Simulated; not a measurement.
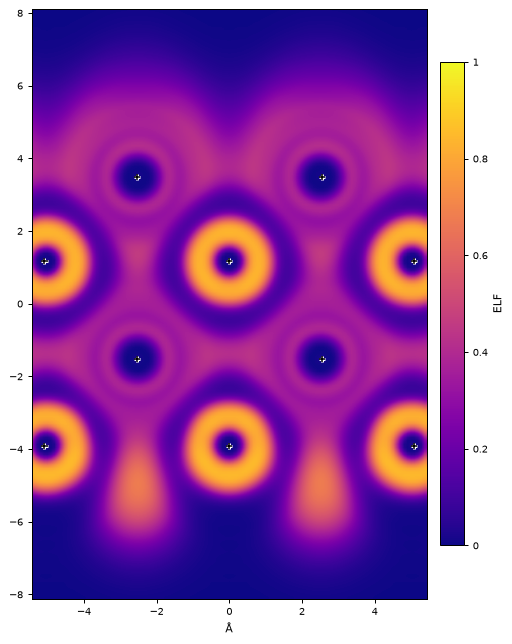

The electron localisation function on a plane through atoms (crosses mark nuclei in the plane).

All numbers below come from DFT PBE, scalar-relativistic, plane waves, PAW.

Candidates:
A. LaSb, a = 6.55 Å, b = 6.55 Å, c = 6.55 Å, α = 90.00°, β = 90.00°, γ = 90.00°. Space group Fm-3m; a generated structure, not necessarily the stable one; built by placing these elements on a known structure type.
B. Ca₂Pb (slab), a = 5.40 Å, b = 7.64 Å, c = 18.10 Å, α = 90.00°, β = 90.00°, γ = 90.00°. Not relaxed (largest force component 0.6 eV/Å).
C. La₃Tl (slab), a = 5.08 Å, b = 5.08 Å, c = 22.63 Å, α = 90.00°, β = 90.00°, γ = 90.00°. Built by placing these elements on a known structure type.

> Which candidate gave the map?

Candidate C: La₃Tl on the (010) plane of the calculation cell, a cut from vacuum to vacuum, which holds La and Tl. La–Tl (3.44 Å): the ELF is about 0.20 at the midpoint (no localised pair shows between them). La–Tl (3.49 Å): the ELF is about 0.20 at the midpoint: no localised pair shows between them.

Wall times: PBE cell relaxation (2 atoms), 8.1 s on 4 threads; PBE single point (12 atoms), 27 s on 4 threads; PBE relaxation (8 atoms), 2 min on 2 threads. They ran on Arm Neoverse V1. The times give a sense of scale, and aren't a controlled comparison. The hosts were shared, and the program was a development build.
